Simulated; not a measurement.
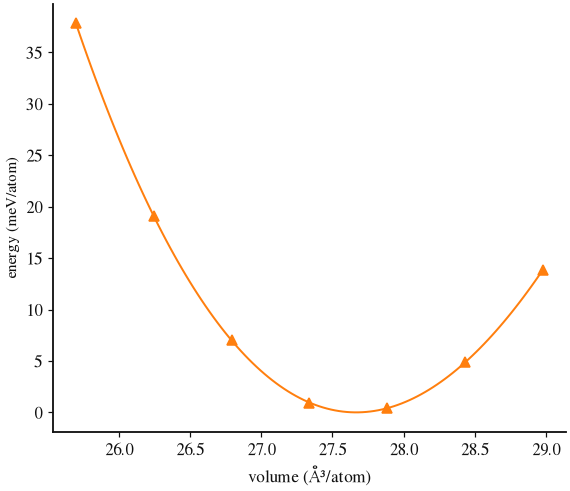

Computed with an electronic-structure code: plane-wave DFT, no spin polarisation; energies at scaled volumes of the given cell, shape and fractions fixed, counted from the fit's minimum, third-order Birch-Murnaghan fit. Level: HSE06.

k mesh 6×6×6; occupations Fermi–Dirac; smearing width 0.05 eV; potentials built-in PAW; wave cutoff 420 eV; density cutoff 1680 eV.

Cell as given: a = 4.260 Å, b = 4.260 Å, c = 4.260 Å, α = 60.00°, β = 60.00°, γ = 60.00°; 2 atoms.

Figure. Energy against volume for LaP, space group Fm-3m (No. 225).

A third-order Birch–Murnaghan fit gives V0 = 27.67 Å³/atom, B0 = 76.9 GPa and B′ = 3.8. The energy is 37.82 meV/atom at volume 25.70 Å³/atom and 13.87 meV/atom at 28.98 Å³/atom; the lowest computed point is at volume 27.89 Å³/atom (0.41 meV/atom), in a single well.

Note: state may lie high.

Time and hardware: the HSE06 equation of state behind this (2 atoms in its input) needed 3.9 min of wall time on 2 threads of AMD EPYC 7R13 (Zen 3). The host was shared with other jobs. The program was a development build.
